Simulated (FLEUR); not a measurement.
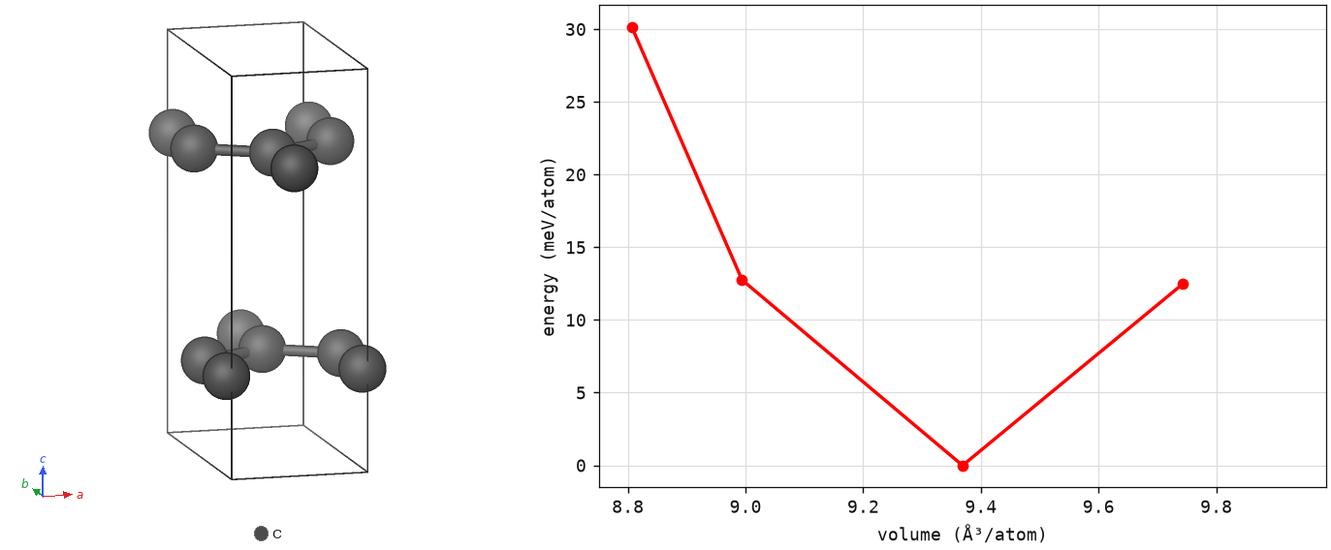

The plot gives the computed energy against volume for C, space group Cmme (No. 67). The conventional cell is drawn beside the plot.

Starting cell:
```xyz
4
Lattice="1.2280 -2.1271 0.0000 1.2280 2.1271 0.0000 0.0000 0.0000 7.1733" Properties=species:S:1:pos:R:3 pbc="T T T"
C     1.2280   -1.7724    5.4025
C     1.2280    0.3547    1.7708
C     1.2280    1.7724    1.7708
C     1.2280   -0.3547    5.4025
```

Method: all-electron LAPW DFT, no spin polarisation; energies at scaled volumes of the given cell, shape and fractions fixed, counted from the fit's minimum, third-order Birch-Murnaghan fit (FLEUR MaX-R8.1 (later development tree)). Level: r2SCAN.

```csv
setting,value
k mesh,12×12×4
occupations,Fermi–Dirac
smearing width,0.05 eV
potentials,all electron
program settings,"basis FLAPW, kmax 6 1/bohr"
```

The point at volume 9.9309 Å³/atom is left out of the plot. What does the calculation give there?

```csv
volume (Å³/atom),energy (meV/atom)
9.9309,26.77
```

Note: the atomic fractions, and in a volume scan the shape, are frozen while scaling, which makes layered, chain and framework solids too stiff.
